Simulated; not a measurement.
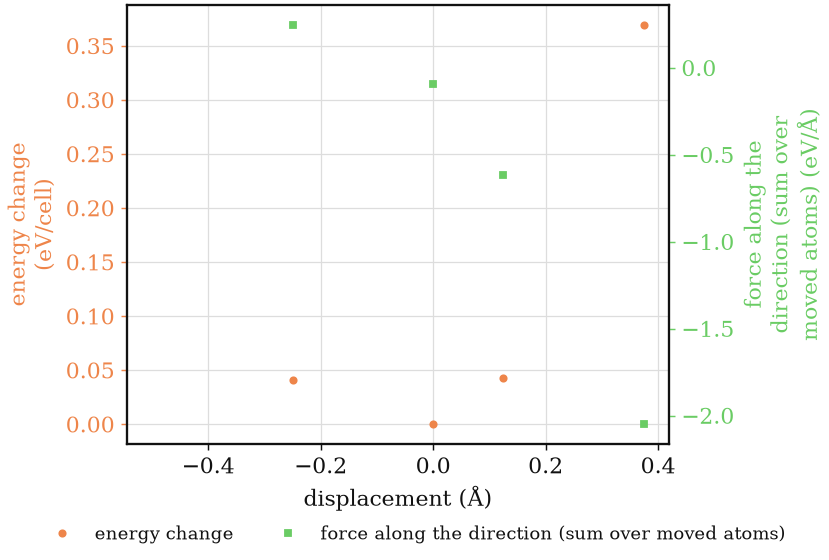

Plotted: energy change and force along the direction (sum over moved atoms) against displacement for CsGeI₃, space group R3m (No. 160).

Structure:
```yaml
crystal:
  lattice:
    - [4.17910, 2.41280, 3.53660]
    - [-4.17910, 2.41280, 3.53660]
    - [0.00000, -4.82561, 3.53660]
  atoms:
    - { symbol: Cs, position: [0.01000, 0.01000, 0.01000] }
    - { symbol: Ge, position: [0.53943, 0.53943, 0.53943] }
    - { symbol: I, position: [0.50693, 0.99874, 0.50693] }
    - { symbol: I, position: [0.50693, 0.50693, 0.99874] }
    - { symbol: I, position: [0.99874, 0.50693, 0.50693] }
```

Method: all atoms of one element of a crystal moved along a line, all else fixed, by plane-wave density functional theory with PAW datasets, free energies less that of the undisturbed cell; scalar-relativistic. Level: PBEsol, no spin polarisation.

- wave cutoff: 420 eV
- k mesh: 6×6×6
- occupations: Gaussian
- smearing width: 0.05 eV
- k shift: (0, 0, 0) (mesh steps)
- start: as given
- moved element: Ge
- direction: (0, 0, 1) (Cartesian unit vector)

The point at displacement −0.500 Å is left out of the plot. What does the calculation give there?

| displacement (Å) | energy change (eV/cell) | force along the direction (sum over moved atoms) (eV/Å) |
| --- | --- | --- |
| −0.500 | 0.0581 | −0.15 |

Note: reference crystal is not relaxed.

Cost: 5 of the runs behind this (PBEsol single point; inputs of 5 atoms) needed 28 to 32 s of wall time each (median 30 s), on one thread (processor not recorded). The program was a development build.
